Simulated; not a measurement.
**Ga24N24O (cell charge −1, with a compensating background) (cell with a defect): density, localisation and related maps**

Ga24N24O (cell charge −1, with a compensating background) (cell with a defect), 49 atoms, a = 8.30 Å, b = 8.30 Å, c = 8.30 Å, α = 84.36°, β = 84.36°, γ = 84.36°.

Spin-polarised.

Computed with DFT PBE, scalar-relativistic, plane waves, PAW.

The density is the valence pseudo-density of a PAW calculation; it isn't the true density close to the nuclei.

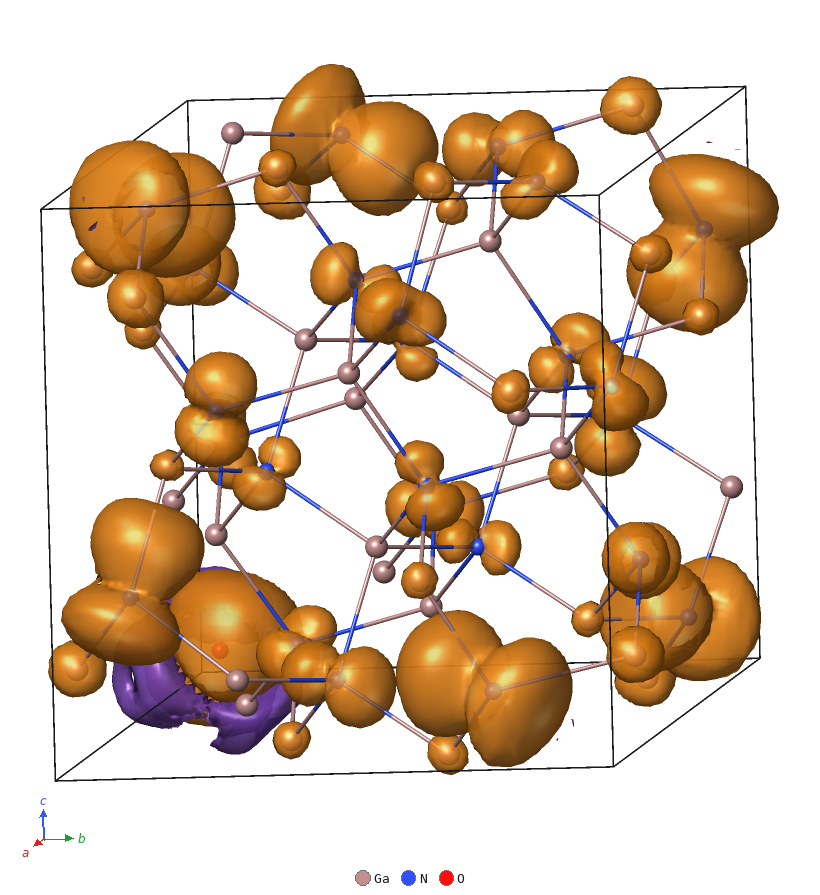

Figure 1. Isosurfaces of the magnetisation density (up minus down) at +0.003 (orange) and −0.003 e/Å³ (purple), seen slightly off an axis. Sticks mark near contacts.

Q: Which atoms carry the moments, and with what signs?

A: The largest spin moments sit on O: +0.4 μB in one cell of 49 atoms, with smaller moments on N (up to +0.07 μB): with much of the spin spread outside that site. The cell of the calculation (49 atoms) carries 1.0 μB of net spin moment.

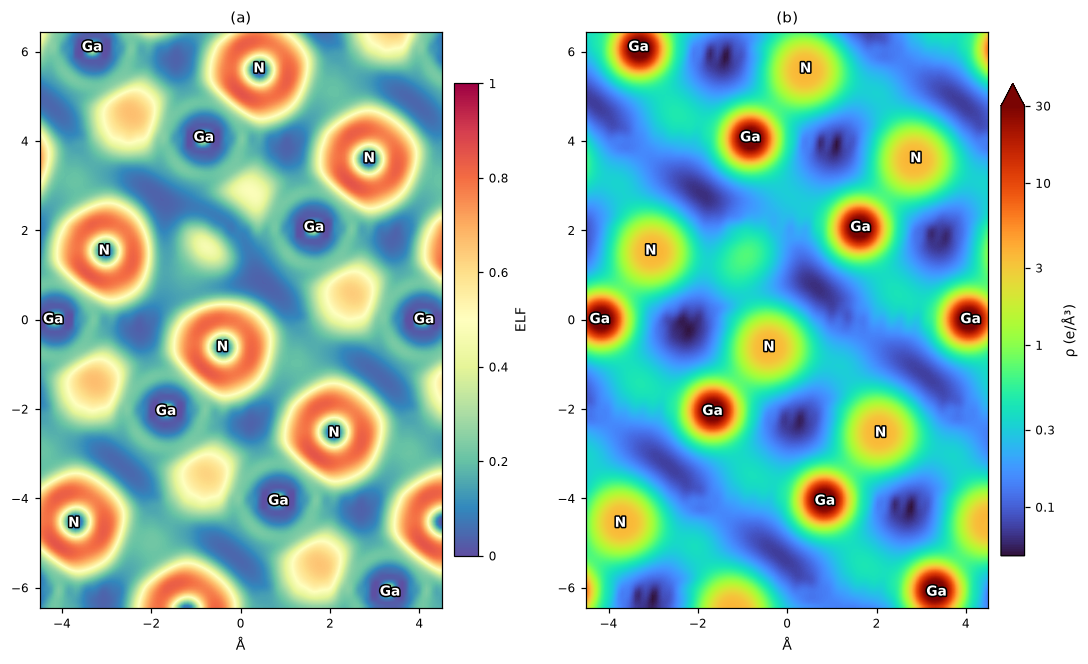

Figure 2. (a) ELF; (b) valence pseudo-density on the (101̄) plane of the calculation cell.

Q: What do the fields say about this system?

A: Atoms in the plane: Ga and N.
Atoms just off the plane (Ga, 0.9 Å away, N, 0.9 Å away and O, 0.9 Å away) can leave unmarked features too.
Ga–N (1.92 Å): ρ is about 0.78 e/Å³ halfway; the ELF peaks at about 0.85 in the valence shell of N, 0.6 Å from its nucleus, and is about 0.50 at the midpoint.
Ga–N (1.98 Å): ρ at the midpoint is about 0.71 e/Å³; the ELF peaks at about 0.85 in the valence shell of N, 0.7 Å from its nucleus, and is about 0.45 at the midpoint.
Between the atoms the lowest density in this plane is 0.05 e/Å³.

Timing: the PBE relaxation behind this (49 atoms in its input) took 3.9 min of wall time on 4 threads (processor not recorded). The command was `dft run input.yaml --threads 4 --pin off --max-ram 6144MiB --backend cpu --events-out ev --progress --plain --runs-dir out`. The program was a development build.
